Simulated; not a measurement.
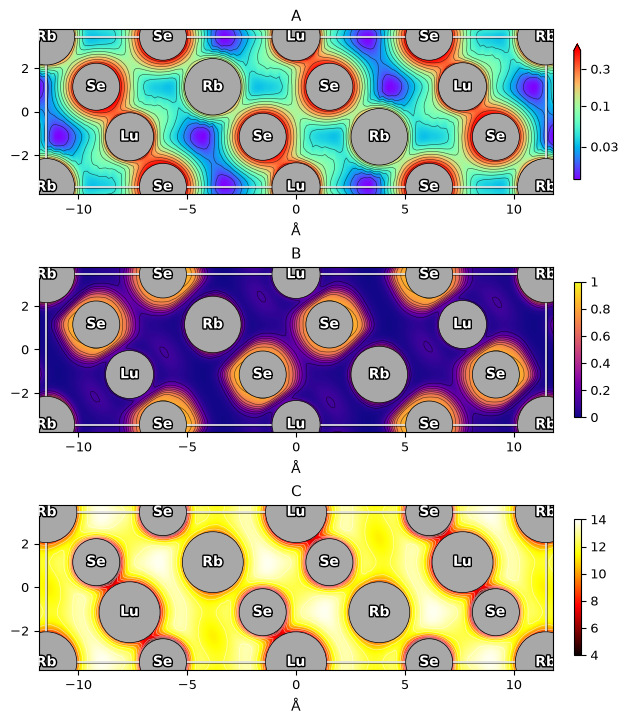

RbLuSe₂: 3 fields on the (110) plane of the conventional cell, with unlabelled colour scales. Grey discs cover the atomic cores.

Space group R-3m; computed pressure about 4 GPa in this cell.

Method: DFT, PBEsol, PAW with the program's default frozen-core files, scalar-relativistic; relaxation of cell and atoms.

Q: Match the panels to the quantities (electron localisation function, electrostatic potential energy of an electron and valence pseudo-density).

A: Panel A: valence pseudo-density. Panel B: electron localisation function. Panel C: electrostatic potential energy of an electron (low next to the atoms, rising into the space between them). From the grid: Lu–Se (2.76 Å): ρ is about 0.33 e/Å³ halfway; the ELF is about 0.35 at the midpoint. Rb–Se (3.25 Å): the density is about 0.12 e/Å³ at the midpoint; the ELF is about 0.10 at the midpoint; a largely ionic contact.

Timing: the PBEsol relaxation behind this (4 atoms in its input) took 40 s on one thread of Intel Xeon Platinum 8488C (Sapphire Rapids), with a peak memory of 0.53 GiB. The host was shared, and the program was a development build.
